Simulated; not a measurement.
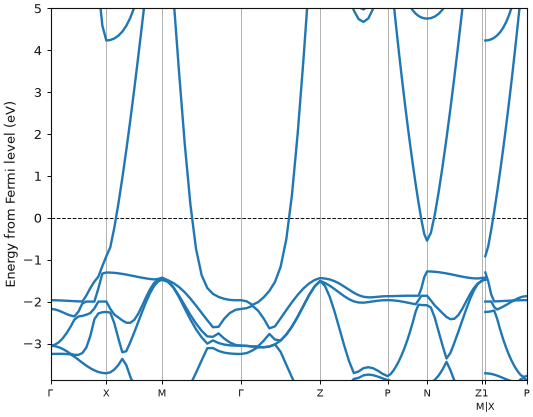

Write a caption that states what the plot shows.

Band structure of Cu, space group I4/mmm, 1 atom in the primitive cell (a = 2.886 Å, c = 2.752 Å (tetragonal axes)). revPBE, built-in PAW, no spin polarisation, no spin-orbit coupling, 13×13×13 k mesh, 420 eV cutoff, Fermi-Dirac smearing of 0.05 eV. Energies are counted from the Fermi level.

A metal: 1 band crosses the Fermi level along this path. Bands cross the Fermi level on X–M, M–Γ, Γ–Z, P–N, N–Z1 and X–P, and not on Γ–X, Z–P and Z1–M.

The PAW data sets were made with another functional. The k mesh is thin for a metal, so its Fermi level is uncertain. The cell is at 11 GPa in this functional. This isn't the form of Cu at room conditions, which is fcc. In reduced coordinates of the cell that was run, X is (0, 0, 0.5), M is (−0.5, 0.5, 0.5), Z is (0.477, 0.477, −0.477), P is (0.25, 0.25, 0.25), N is (0, 0.5, 0) and Z1 is (−0.477, 0.523, 0.477).

The revPBE band structure behind this took 2.2 s on 2 threads of Arm Neoverse V1, with a peak memory of 0.29 GiB. Command: `dft run input.yaml --threads 2 --pin off --max-ram 5632MiB --backend cpu --events-out ev --progress --plain --runs-dir out`. The host was shared, and the program was a development build.
